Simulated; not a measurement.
```cif
data_structure
_symmetry_space_group_name_H-M 'P 1'
_symmetry_Int_Tables_number 1
_cell_length_a 7.5859
_cell_length_b 7.5859
_cell_length_c 7.5859
_cell_angle_alpha 109.471
_cell_angle_beta 109.471
_cell_angle_gamma 109.471
_cell_volume 336.05
loop_
_atom_site_label
_atom_site_type_symbol
_atom_site_fract_x
_atom_site_fract_y
_atom_site_fract_z
_atom_site_occupancy
Cr1 Cr 0.25000 0.75000 0.25000 1
Si1 Si 0.00033 0.75000 0.50133 1
Si2 Si 0.50133 0.50033 0.25000 1
Si3 Si 0.25000 0.50033 0.50133 1
Si4 Si 0.99867 0.49867 0.74900 1
Si5 Si 0.75000 0.75000 0.75000 1
Si6 Si 0.50133 0.75000 0.00033 1
Si7 Si 0.00033 0.00133 0.25000 1
Si8 Si 0.75000 0.25000 0.25000 1
Si9 Si 0.49967 0.25100 0.49967 1
Si10 Si 0.25000 0.25000 0.75000 1
Si11 Si 0.99867 0.24900 0.99867 1
Si12 Si 0.74900 0.49867 0.99867 1
Si13 Si 0.75100 0.99967 0.49967 1
Si14 Si 0.49967 0.99967 0.75100 1
Si15 Si 0.25000 0.00133 0.00033 1
C1 C 0.25000 0.49297 0.25000 1
C2 C 0.99937 0.49937 0.49951 1
C3 C 0.50063 0.25014 0.25000 1
C4 C 0.25000 0.25014 0.50063 1
C5 C 0.00049 0.24986 0.74986 1
C6 C 0.74986 0.50049 0.74986 1
C7 C 0.49951 0.49937 0.99937 1
C8 C 0.99297 0.75000 0.25000 1
C9 C 0.75014 0.00063 0.25000 1
C10 C 0.50703 0.00703 0.50703 1
C11 C 0.25000 0.00063 0.75014 1
C12 C 0.99937 0.99951 0.99937 1
C13 C 0.74986 0.24986 0.00049 1
C14 C 0.75014 0.75000 0.50063 1
C15 C 0.50063 0.75000 0.75014 1
C16 C 0.25000 0.75000 0.99297 1
```

Spin-polarised.

Computed with DFT PBE, scalar-relativistic, plane waves, PAW.

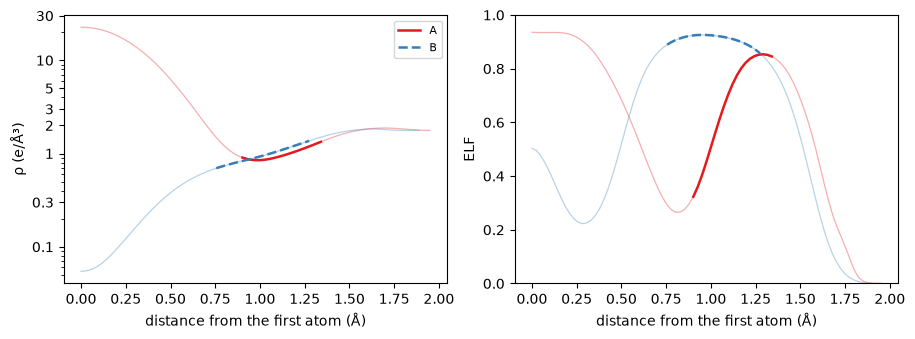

CrSi$_{15}$C$_{16}$ (cell with a defect). Valence pseudo-density and ELF along straight lines between neighbouring atoms. Thin, pale parts lie inside the atomic spheres.

In a PAW calculation such maps are meaningful between the atoms, not at the nuclei.

Q: Which curve belongs to which contact (Cr–C and Si–C)? The first atom named is at distance zero.

A: Curve A: Cr–C (1.95 Å): ρ is about 0.85 e/Å³ halfway; the ELF peaks at about 0.85 in the valence shell of C, 0.7 Å from its nucleus, and is about 0.45 at the midpoint. Curve B: Si–C (1.89 Å): ρ is about 0.87 e/Å³ halfway; the ELF peaks at about 0.95 between the atoms, as expected for a shared electron pair.

The PBE relaxation behind this (32 atoms in its input) took 58 s of wall time on 4 threads of Arm Neoverse N1, with a peak memory of 0.99 GiB. Launch command: `dft run input.yaml --threads 4 --pin off --max-ram 6144MiB --backend cpu --events-out ev --progress --plain --runs-dir out`. The host was shared with other jobs. The program was a development build.
